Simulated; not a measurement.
Take the following structure.

```yaml
crystal:
  lattice:
    - [2.46496, 0.00000, 0.00000]
    - [-1.23248, 2.13472, 0.00000]
    - [0.00000, 0.00000, 25.74054]
  atoms:
    - { symbol: C, position: [0.00000, 0.00000, 0.34926] }
    - { symbol: C, position: [0.33333, 0.66667, 0.34926] }
    - { symbol: C, position: [0.02243, 0.04485, 0.48008] }
    - { symbol: C, position: [0.68915, 0.37829, 0.48020] }
    - { symbol: C, position: [0.02469, 0.04938, 0.60513] }
    - { symbol: C, position: [0.35800, 0.71599, 0.59477] }
    - { symbol: H, position: [0.02454, 0.04909, 0.65074] }
```

Say what kind of structure these coordinates give.

Answer. It has the composition HC6. Atoms per cell: 7 (1 H, 6 C). Each H atom is coordinated by one C at 1.17 Å. Numbers of contacts at bonding distance: C 3 to 4 (mean 3.2). The bonds build C and HC2 layers parallel to (001).

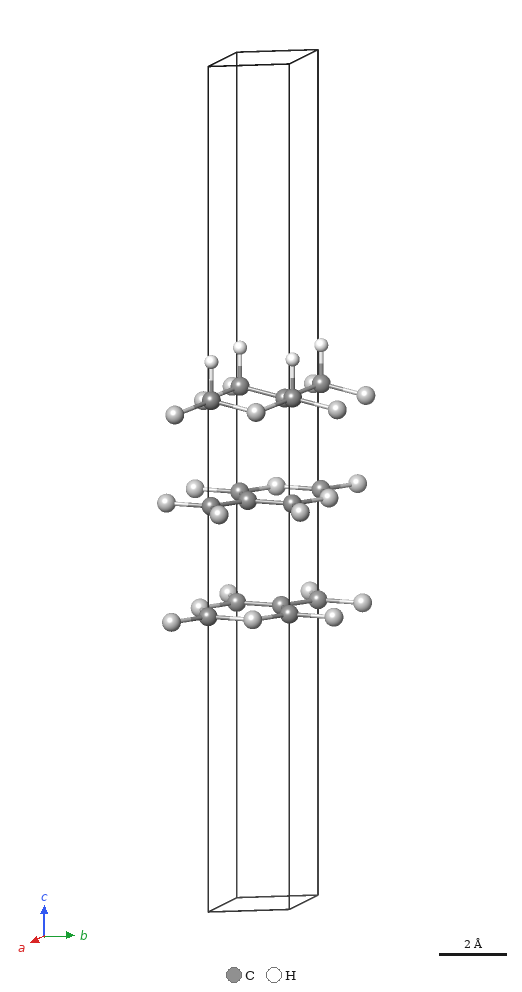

An orthographic ball-and-stick view of the structure, slightly off an axis. Thin lines show the simulation cell, with boundary atoms drawn in all their periodic places. The bonded neighbours beyond the faces are included, in fainter colours. Colours: hydrogen white, carbon grey.

Starting structure: a structure as deposited in the Crystallography Open Database, from which, or from its relaxed cell, a slab was cut and an adsorbate added. The atoms were relaxed in a fixed cell with DFT PBE+D3(BJ), scalar-relativistic, plane waves, PAW, but for two held in place.

Cost: the PBE+D3(BJ) relaxation behind this (7 atoms in its input) took 2.7 min of wall time on one thread (processor not recorded). The program was a development build.
